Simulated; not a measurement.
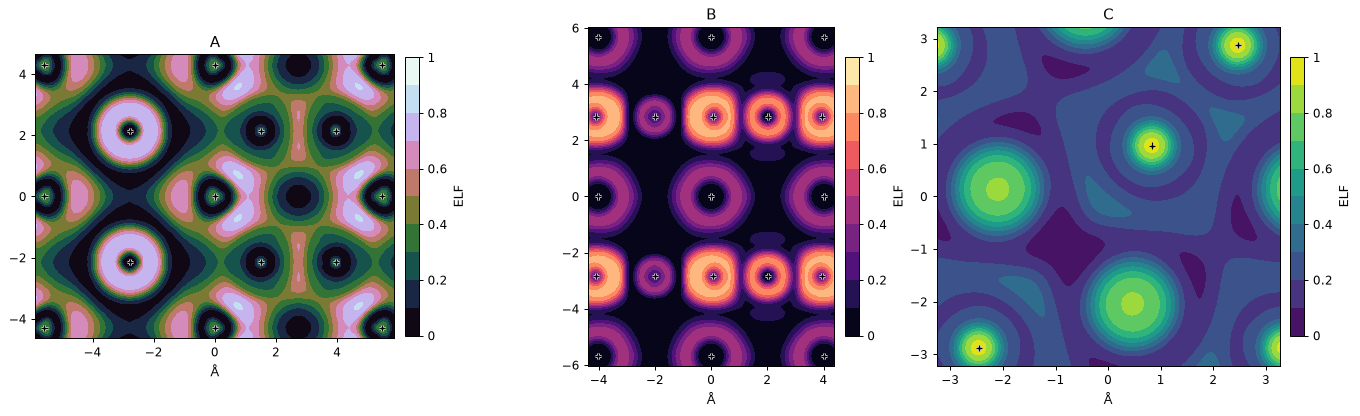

The ELF of 3 systems, each on a plane through atoms (crosses mark nuclei in the plane).

Method: DFT PBE, scalar-relativistic, plane waves, PAW.

System 1: LaCu2, the (001) plane of the calculation cell. Space group Cmmm; computed without spin polarisation.

```
Cu La
1.0
    -2.15458    3.85866    3.78405
     2.15458   -3.85866    3.78405
     2.15458    3.85866   -3.78405
Cu La
4 2
Direct
  0.83416 0.33418 0.49998
  0.16584 0.66582 0.50002
  0.66580 0.66582 0.99998
  0.33420 0.33418 0.00002
  0.75002 0.00002 0.75000
  0.24998 0.99998 0.25000
```

System 2: Eu3Al8Ga8 (cell with a defect), the (110) plane of the calculation cell. No Hubbard U on the f states and no spin–orbit coupling; spin-polarised.

```yaml
crystal:
  lattice:
    - [4.29263, -4.29263, 0.00000]
    - [-4.29263, -4.29263, 0.00000]
    - [0.00000, 0.00000, -11.03221]
  atoms:
    - { symbol: Al, position: [0.75408, 0.24909, 0.24653] }
    - { symbol: Al, position: [0.24705, 0.24890, 0.75165] }
    - { symbol: Al, position: [0.24904, 0.75462, 0.24637] }
    - { symbol: Al, position: [0.75229, 0.75392, 0.75164] }
    - { symbol: Al, position: [0.24748, 0.24885, 0.24654] }
    - { symbol: Al, position: [0.75308, 0.24920, 0.75166] }
    - { symbol: Al, position: [0.75236, 0.75402, 0.24655] }
    - { symbol: Al, position: [0.24798, 0.75393, 0.75149] }
    - { symbol: Eu, position: [0.50017, 0.00101, 0.49896] }
    - { symbol: Eu, position: [0.50050, 0.50164, 0.99895] }
    - { symbol: Eu, position: [0.00019, 0.50080, 0.49886] }
    - { symbol: Ga, position: [0.00035, 0.50245, 0.88739] }
    - { symbol: Ga, position: [0.50026, 0.50050, 0.38493] }
    - { symbol: Ga, position: [0.50014, 0.00207, 0.88717] }
    - { symbol: Ga, position: [0.00044, 0.00018, 0.38757] }
    - { symbol: Ga, position: [0.00089, 0.50281, 0.11098] }
    - { symbol: Ga, position: [0.50008, 0.50087, 0.61310] }
    - { symbol: Ga, position: [0.50126, 0.00290, 0.11074] }
    - { symbol: Ga, position: [0.99991, 0.00088, 0.61071] }
```

System 3: MgPb2WO6, the (110) plane of the conventional cell. Space group Fm-3m.

```
Pb Mg O W
1.0
     8.04747    0.00000    0.00000
     0.00000    8.04747    0.00000
     0.00000    0.00000    8.04747
Pb Mg O W
8 4 24 4
Direct
  0.25000 0.25000 0.25000
  0.75000 0.75000 0.25000
  0.75000 0.25000 0.75000
  0.25000 0.75000 0.75000
  0.75000 0.25000 0.25000
  0.25000 0.75000 0.25000
  0.25000 0.25000 0.75000
  0.75000 0.75000 0.75000
  0.50000 0.00000 0.00000
  0.00000 0.50000 0.00000
  0.00000 0.00000 0.50000
  0.50000 0.50000 0.50000
  0.24054 0.00000 0.00000
  0.74054 0.50000 0.00000
  0.74054 0.00000 0.50000
  0.24054 0.50000 0.50000
  0.75946 0.00000 0.00000
  0.25946 0.50000 0.00000
  0.25946 0.00000 0.50000
  0.75946 0.50000 0.50000
  0.00000 0.24054 0.00000
  0.50000 0.74054 0.00000
  0.50000 0.24054 0.50000
  0.00000 0.74054 0.50000
  0.50000 0.25946 0.00000
  0.00000 0.75946 0.00000
  0.00000 0.25946 0.50000
  0.50000 0.75946 0.50000
  0.00000 0.00000 0.24054
  0.50000 0.50000 0.24054
  0.50000 0.00000 0.74054
  0.00000 0.50000 0.74054
  0.50000 0.00000 0.25946
  0.00000 0.50000 0.25946
  0.00000 0.00000 0.75946
  0.50000 0.50000 0.75946
  0.00000 0.00000 0.00000
  0.50000 0.50000 0.00000
  0.50000 0.00000 0.50000
  0.00000 0.50000 0.50000
```

Match each panel to its system.

Answer. Panel A is system 2, Eu3Al8Ga8: the plane holds Al, Eu and Ga. Ga–Ga (2.47 Å): the ELF reaches about 0.60 near the midpoint. Panel B is system 3, MgPb2WO6: the plane holds Pb, Mg, O and W. W–O (1.94 Å): the ELF peaks at about 0.80 in the valence shell of O, 0.6 Å from its nucleus, and drops to about 0.25 between the two atoms. Panel C is system 1, LaCu2: the plane holds Cu. Cu–Cu (2.51 Å): the ELF is about 0.25 at the midpoint: no localised pair shows between them.

Wall-clock times: PBE cell relaxation (2 runs, 6 to 10 atoms), 4.5 to 13 s each; PBE relaxation (19 atoms), 3.4 min. They ran on 8 threads of Arm Neoverse V1 or Arm Neoverse V2. Launch command: `dft run input.yaml --threads 8 --pin off --max-ram 14336MiB --backend cpu --events-out ev --progress --plain --runs-dir out`. The times give a sense of scale, and aren't a controlled comparison. The hosts were shared with other jobs. The program was a development build.
